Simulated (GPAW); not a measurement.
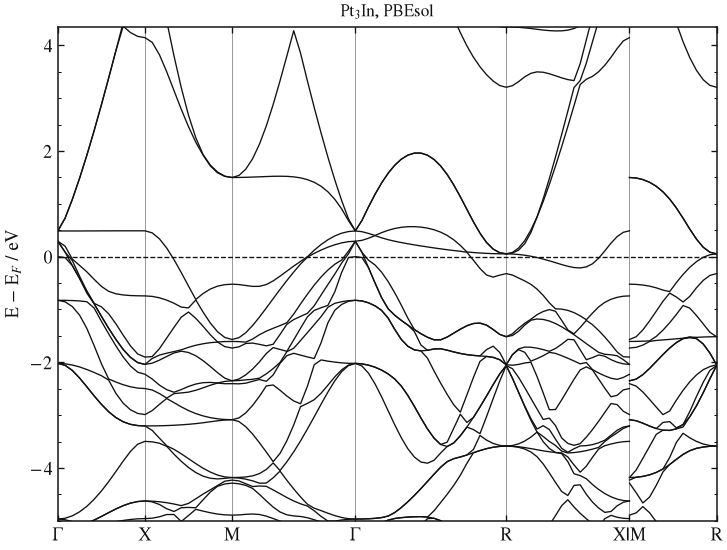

Band structure. Energies are counted from the Fermi level.

### Which Bravais lattice do the labels of the path belong to?

A simple cubic lattice: the path Γ–X–M–Γ–R–X|M–R runs through the special points of its Brillouin zone.

Calculation on Pt3In, space group Pm-3m, 4 atoms in the cell; cubic a = 3.988 Å.

Method: PBEsol, PAW data sets generated in the run's folder for this functional, no spin polarisation, no spin-orbit coupling, 7×7×7 k mesh, 600 eV cutoff, Fermi-Dirac smearing of 0.05 eV (GPAW 26.7.0).

### Is there a gap at the Fermi level?

A metal: bands cross the Fermi level along this path.

### Which levels at R lie nearest to the Fermi level?

At R the nearest levels lie 0.32 eV below and 0.05 eV above the Fermi level.

Spin-orbit coupling is left out, which matters for Pt and In.

The PBEsol band structure behind this (4 atoms in its input) took 3.5 min of wall time on one thread of Arm Neoverse V1. The host was shared, so the time is rough.
